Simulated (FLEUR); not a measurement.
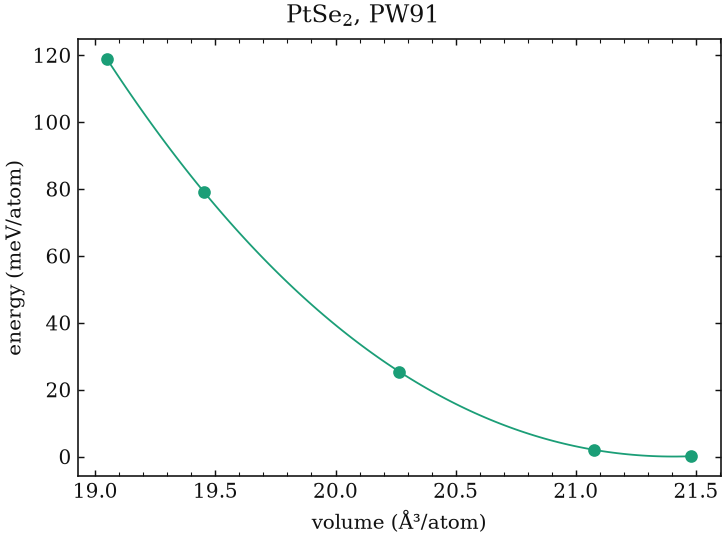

Plotted: energy against volume for PtSe₂, space group P-3m1 (No. 164).

Cell as given: a = 3.724 Å, b = 3.724 Å, c = 5.062 Å, α = 90.00°, β = 90.00°, γ = 120.00°; 3 atoms.

Computed with FLEUR MaX-R8.1 (patched build s14): all-electron LAPW DFT, no spin polarisation; energies at scaled volumes of the given cell, shape and fractions fixed, counted from the fit's minimum, third-order Birch-Murnaghan fit. Level: PW91.

```tsv
setting	value
k mesh	8×8×5
occupations	Fermi–Dirac
smearing width	0.05 eV
potentials	all electron
program settings	basis FLAPW, kmax 4.49 1/bohr
```

Give the values behind the plot as a table.

| volume (Å³/atom) | energy (meV/atom) |
| --- | --- |
| 19.05 | 119 |
| 19.45 | 79 |
| 20.27 | 25 |
| 21.08 | 2 |
| 21.48 | 0 |

Caveats: the fit and the printed pressures may not fully agree, or the minimum may lie near the end of the range; spin-orbit coupling left out, heavy elements; the atomic fractions, and in a volume scan the shape, are frozen while scaling, which makes layered, chain and framework solids too stiff.
